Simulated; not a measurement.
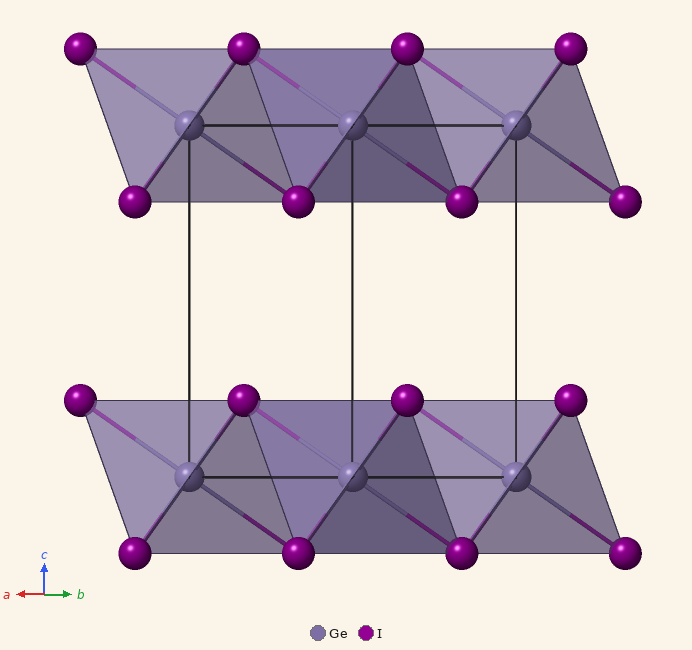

Drawn in the polyhedral manner and seen along [110]. Atoms at the boundary of the conventional unit cell (the box) are drawn once for each face, edge or corner they touch. A few atoms beyond the faces are included.

Unit-cell dimensions: a = 4.303 Å, b = 4.303 Å, c = 8.015 Å, α = 90.00°, β = 90.00°, γ = 120.00°.

Bond cut-offs: Ge–I up to 3.37 Å (cut-off distances).

The composition is GeI2.

**What is the coordination of I?**

Each I has three Ge in a trigonal pyramidal arrangement at about 3.0 Å.

**Give the coordination environment of Ge.**

Each Ge has six I in an octahedral arrangement at about 3.0 Å.

**How far does the bonding extend?**

The contacts within bonding distance build GeI2 layers parallel to (001).

**What are the polyhedra, and do they share corners, edges or faces?**

The polyhedra are GeI6 octahedra; they share edges.

The cell started as a structure as deposited in the Crystallography Open Database. Later steps of the study changed the cell or its atoms. The atoms were relaxed in a fixed cell with DFT PBE, scalar-relativistic, plane waves, PAW.

Timing: the PBE relaxation behind this (3 atoms in its input) took 28 s of wall time on one thread (processor not recorded). The program was a development build.
